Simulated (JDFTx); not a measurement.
## NiO: 7 runs along one coordinate

System: NiO (Fm-3m, 2 atoms in the cell).
Method: Kohn-Sham DFT of a periodic cell, PBE, PseudoDojo-SR-PBE-0.5-standard, spin-polarised (JDFTx 1.7.0 (patched build)).

The 7 runs differ only in the geometry, by an even scaling of the cell at fixed fractional positions. The structure derives from an entry of the Crystallography Open Database.

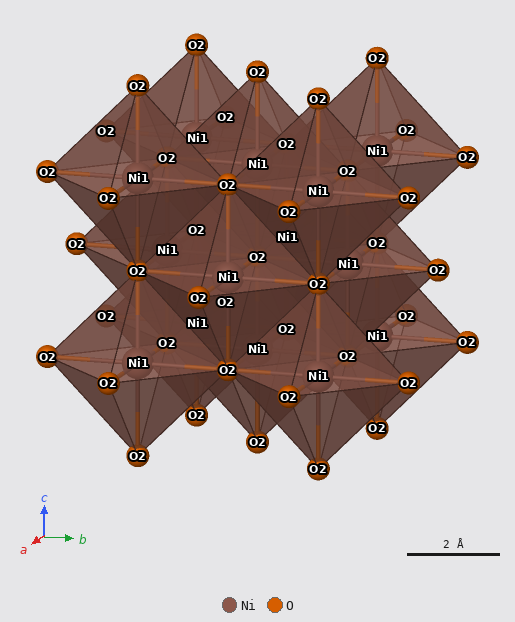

Figure 1. The structure of run 4 (polyhedral view of the cell 4 times as large as that of the calculation, set on its symmetry axes, seen slightly off an axis; polyhedra are completed across the faces of the cell; atoms are numbered from 1 in the order of the input).

**Input of run 4**
```
lattice \
    0.0000000000     3.9417828252     3.9417828252 \
    3.9417828252     0.0000000000     3.9417828252 \
    3.9417828252     3.9417828252     0.0000000000
coords-type Lattice
ion Ni     0.0000000000     0.0000000000     0.0000000000 1
ion O      0.5000000000     0.5000000000     0.5000000000 1

ion-species pseudo/Ni.upf
ion-species pseudo/O.upf
elec-cutoff 49 392
elec-ex-corr gga-PBE
kpoint-folding 11 11 11
elec-smearing Fermi 0.0018374661
elec-n-bands 19
spintype z-spin
initial-magnetic-moments Ni 1
elec-initial-magnetization 1 no
electronic-SCF nIterations 100 energyDiffThreshold 1e-09
electronic-minimize nIterations 30 energyDiffThreshold 1e-7
forces-output-coords Cartesian

dump-name run.$VAR
dump End Ecomponents EigStats BandEigs Kpoints Forces Stress
```

Command:
```bash
jdftx -c 1 -i NiO.in -o NiO.out
```

Lattice vectors (Å) and fractional positions of run 4:
```
   0.000000    2.085902    2.085902
   2.085902    0.000000    2.085902
   2.085902    2.085902    0.000000
Ni  0.000000  0.000000  0.000000
O   0.500000  0.500000  0.500000
```

Run 5 differs from it as follows:
```diff
-    0.0000000000     3.9417828252     3.9417828252 \
-    3.9417828252     0.0000000000     3.9417828252 \
-    3.9417828252     3.9417828252     0.0000000000
+    0.0000000000     3.9678881079     3.9678881079 \
+    3.9678881079     0.0000000000     3.9678881079 \
+    3.9678881079     3.9678881079     0.0000000000
```

**Results, with one run withheld**

| run | volume per atom (Å³) | free energy per atom, from the lowest run given (meV) | pressure (GPa) |
| --- | --- | --- | --- |
| 1 | 8.531 | 47.52 | 18.98 |
| 2 | 8.713 | 28.56 | 14.46 |
| 3 | 8.894 | 14.60 | 10.11 |
| 4 | 9.076 | 5.42 | 6.03 |
| 5 | 9.257 | ? | ? |
| 6 | 9.439 | 0.00 | −1.11 |
| 7 | 9.620 | 2.99 | −4.23 |

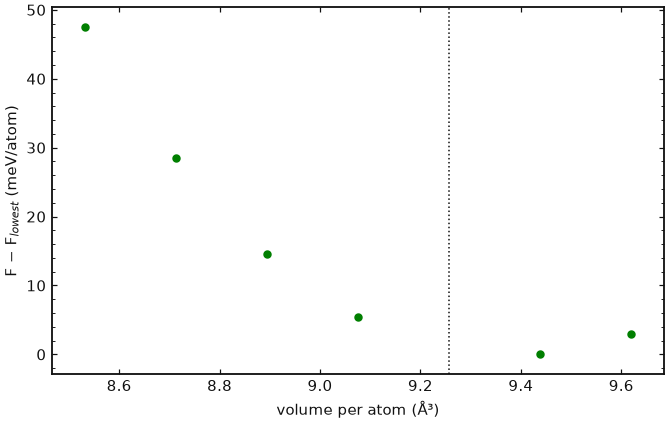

Figure 2. Free energy per atom of the runs given; the dotted line marks run 5.

Fit the runs given and predict run 5.

A cubic polynomial in V^(−2/3) (the Birch–Murnaghan form), fitted to the 6 runs given, misses them by at most 0.06 meV per atom. With x = V^(−2/3) − 0.23057 Å⁻², it reads F = 7.2391 + 2584 x + 2.1991e+05 x² − 5.7152e+05 x³ (meV per atom). At run 5 it gives 0.67 meV per atom, and the run itself gives 0.69. The slope of the fit gives a pressure −dF/dV of 2.39 GPa there, and the run prints 2.28 GPa. The two needn't agree exactly: the fit is approximate, and the printed stress carries an error of its own. The fit has its minimum at 9.381 Å³ per atom, where V d²F/dV² gives 176 GPa: the bulk modulus at this level, since symmetry fixes the shape and the positions.

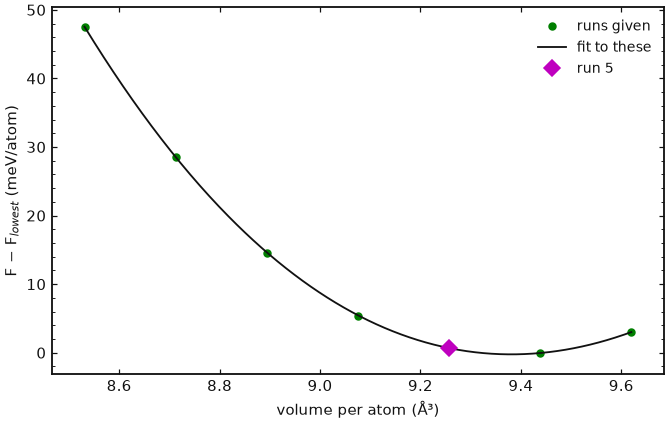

Figure 3. The fit and the withheld run.

**Some lines of the output (run 5)**
```
[...]
unit cell volume = 124.942
     Etot =     -180.1245157203019289
        F =     -180.1247697259897507
	HOMO-LUMO gap: +0.001176
	Optical gap  : +0.009793 at state 11 ( [ +0.000000 +0.090909 -0.454545 ] spin 1 )
```

Run times: 7 timed runs behind this (PBE equation of state; inputs of 2 atoms) needed 97 s to 1.8 min of wall time each (median 1.7 min), on one thread of AMD EPYC 9R45 (Zen 5). The hosts were shared with other jobs, which can slow a run.
